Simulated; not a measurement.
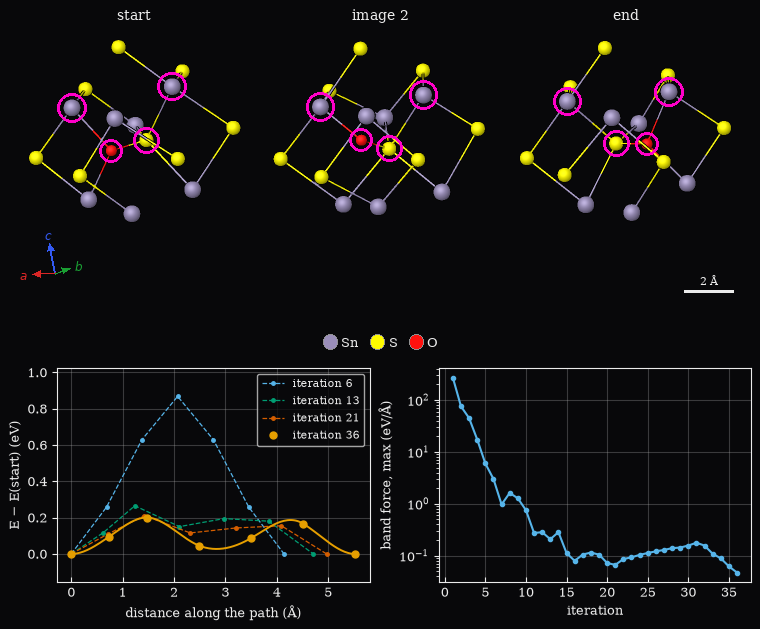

A search for the minimum-energy path of a defect cell of composition Sn8S8O (17 atoms in the cell) by the nudged elastic band. Images are numbered from 0 (start) to 6 (end). The plot follows the band through its iterations. A ball-and-stick model of the atoms within 4.5 Å of the middle of the path, seen from a free direction. The atoms that move most are ringed. Bonds to atoms that aren't drawn are left out.

Method: DFT PBE, scalar-relativistic, plane waves, PAW. Set-up: plane-wave cutoff 420 eV; k-point mesh 3 × 3 × 2; Gaussian smearing 0.02 eV; 5 movable images; climbing image.

How did the profile develop, and is the result final?

The run is converged, with reservations. The band converged in 36 iterations. The largest component of the band force went from 270 to 0.047 eV/Å. The climbing image converged on the top of the path. Its curvatures weren't checked. The first iteration put the highest image at 47.353 eV. The two ends have the same energy, and the highest point, image 2, lies 0.201 eV above the start. The profile has 2 maxima (images 2, 5) with a dip at image 3 (+0.047 eV), so the process runs in steps.

Limits of the set-up: the periodic images lie only 7.5 Å apart, so the values are limited by the cell's size.

The PBE path search behind this (17 atoms in its input) took 23 min of wall time on 4 threads of virtual AMD Turin (Zen 5), with a peak memory of 2.7 GiB. The command was `dft run input.yaml --threads 4 --pin off --max-ram 10240MiB --backend cpu --events-out ev --progress --plain --runs-dir out`. The host was shared, and the program was a development build.
